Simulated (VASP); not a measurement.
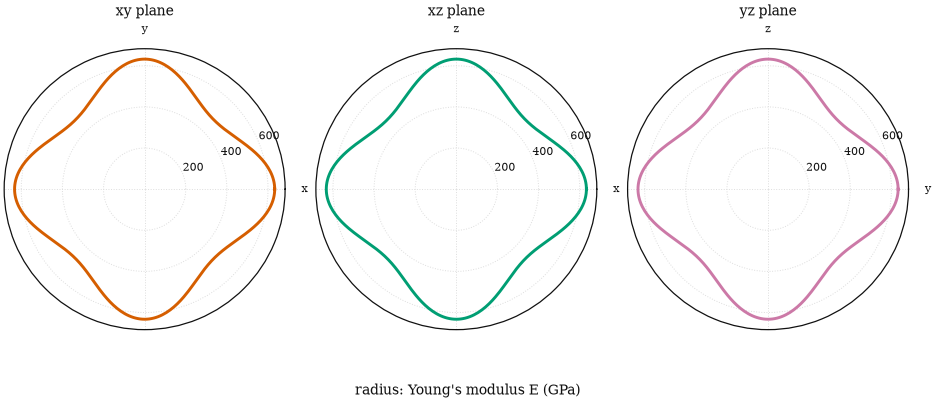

Plotted: Young's modulus as a function of direction in the xy, xz and yz planes.

Method: plane-wave DFT, no spin polarisation; elastic constants in Voigt order on the axes of the given cell (VASP 6.6.1). Level: PBE.

For which of these solids was it computed?
A. Cu, Fm-3m (No. 225), 12.1 Å³/atom
B. NbC, Fm-3m (No. 225), 11.3 Å³/atom
C. Ta, Im-3m (No. 229), 18.3 Å³/atom

Answer. B, NbC: E along x, y, z: 633, 633, 633 GPa. The others give: Ta, E along x, y, z: 158, 158, 158 GPa; Cu, E along x, y, z: 72.9, 72.9, 72.9 GPa.

Time and hardware: 3 timed runs behind this (PBE single point) took 17 to 27 min of wall time each, on one MPI rank of Intel Xeon Platinum 8259CL (Skylake/Cascade Lake) or Intel Xeon Platinum 8488C (Sapphire Rapids). Shared hosts.
